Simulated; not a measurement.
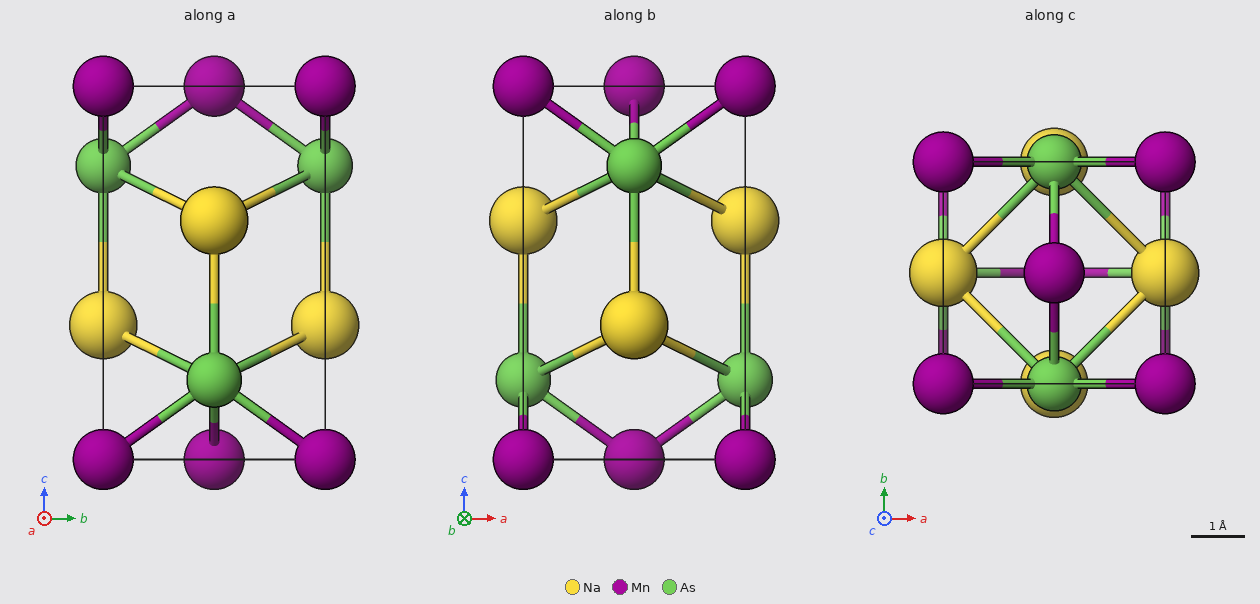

The crystal in a ball-and-stick representation, seen along the a axis, along the b axis and along the c axis. Thin lines show the conventional unit cell, with boundary atoms drawn in all their periodic places.

Edges and angles: a = 4.206 Å, b = 4.206 Å, c = 7.077 Å, α = 90.00°, β = 90.00°, γ = 90.00°.

The composition is NaMnAs.

Which space group does it belong to?

Answer. P4/nmm (No. 129), with Na on 2c, Mn on 2a and As on 2c.

Give the prototype.

Answer. PbFCl type.

What is the topology of the bonding, in broad terms?

Answer. With all bonds counted the structure is a three-dimensional framework. Leaving out the bonds to Na, what remains is MnAs layers parallel to (001).

It goes back to a structure as deposited in the Crystallography Open Database. Earlier steps of the study may have refined or changed the cell and positions. It was the input of a calculation with the program.

Cost: the r2SCAN single point behind this (6 atoms in its input) took 83 s (wall time) on one thread of Arm Neoverse V1. The host was shared with other jobs. The program was a development build.
